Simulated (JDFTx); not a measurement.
**A series of single points on NbC**

System: NbC (2 atoms in the cell).
Method: Kohn-Sham DFT of a periodic cell, PBE, PseudoDojo-SR-PBE-0.5-standard, no spin polarisation (JDFTx 1.7.0 (patched build)).

The 7 runs differ only in the geometry, by an even scaling of the cell at fixed fractional positions. The structure derives from an entry of the Crystallography Open Database.

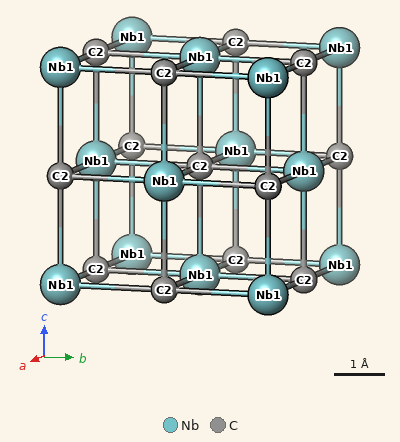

Figure 1. The structure of run 4 (ball-and-stick view of the cell 4 times as large as that of the calculation, set on its symmetry axes, seen slightly off an axis; atoms are numbered from 1 in the order of the input).

**Input of run 4**
```
lattice \
    0.0000000000     4.2226875118     4.2226875118 \
    4.2226875118     0.0000000000     4.2226875118 \
    4.2226875118     4.2226875118     0.0000000000
coords-type Lattice
ion Nb     0.0000000000     0.0000000000     0.0000000000 1
ion C      0.5000000000     0.5000000000     0.5000000000 1

ion-species pseudo/Nb.upf
ion-species pseudo/C.upf
elec-cutoff 41 328
elec-ex-corr gga-PBE
kpoint-folding 10 10 10
elec-smearing Fermi 0.0018374661
elec-n-bands 14
electronic-SCF nIterations 100 energyDiffThreshold 1e-09
electronic-minimize nIterations 30 energyDiffThreshold 1e-7
forces-output-coords Cartesian

dump-name run.$VAR
dump End Ecomponents EigStats BandEigs Kpoints Forces Stress
```

Command:
```bash
jdftx -c 1 -i NbC.in -o NbC.out
```

Lattice vectors (Å) and fractional positions of run 4:
```
   0.000000    2.234550    2.234550
   2.234550    0.000000    2.234550
   2.234550    2.234550    0.000000
Nb  0.000000  0.000000  0.000000
C   0.500000  0.500000  0.500000
```

Run 5 differs from it as follows:
```diff
-    0.0000000000     4.2226875118     4.2226875118 \
-    4.2226875118     0.0000000000     4.2226875118 \
-    4.2226875118     4.2226875118     0.0000000000
+    0.0000000000     4.2506531446     4.2506531446 \
+    4.2506531446     0.0000000000     4.2506531446 \
+    4.2506531446     4.2506531446     0.0000000000
```

**Results, with one run withheld**

```tsv
run	volume per atom (Å³)	free energy per atom, from the lowest run given (meV)	pressure (GPa)
1	10.488	58.32	25.51
2	10.711	28.43	17.35
3	10.934	9.34	9.99
4	11.158	0.00	3.35
5	11.381	?	?
6	11.604	6.79	−8.02
7	11.827	21.27	−12.88
```

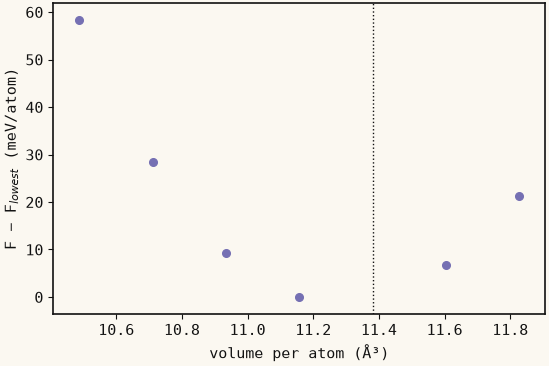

Figure 2. Free energy per atom of the runs given; the dotted line marks run 5.

Estimate the energy of run 5 from the others.

A cubic polynomial in V^(−2/3) (the Birch–Murnaghan form), fitted to the 6 runs given, misses them by at most 0.01 meV per atom. With x = V^(−2/3) − 0.20092 Å⁻², it reads F = 1.4112 + 2576.2 x + 6.0434e+05 x² + 4.1219e+05 x³ (meV per atom). At run 5 it gives −0.55 meV per atom, and the run itself gives −0.57. The slope of the fit gives a pressure −dF/dV of −2.55 GPa there, and the run prints −2.63 GPa. The two needn't agree exactly: the fit is approximate, and the printed stress carries an error of its own. The fit has its minimum at 11.283 Å³ per atom, where V d²F/dV² gives 300 GPa: the bulk modulus at this level, since symmetry fixes the shape and the positions.

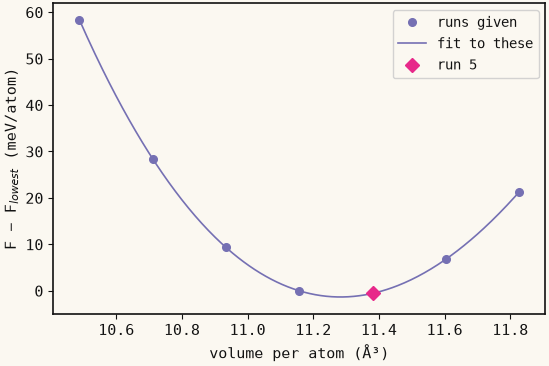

Figure 3. The fit and the withheld run.

**Some lines of the output (run 5)**
```
[...]
elec-smearing Fermi 0.00183747
unit cell volume = 153.602
     Etot =      -63.2171082919677261
        F =      -63.2172159443688102
	HOMO-LUMO gap: +0.009971
	Optical gap  : +0.019877 at state 0 ( [ +0.000000 +0.000000 +0.000000 ] spin 0 )
```

Cost: 7 timed runs behind this (PBE equation of state; inputs of 2 atoms) took 43 to 48 s of wall time each (median 46 s), on one thread of AMD EPYC 7R43 (Zen 3). The hosts were shared with other jobs.
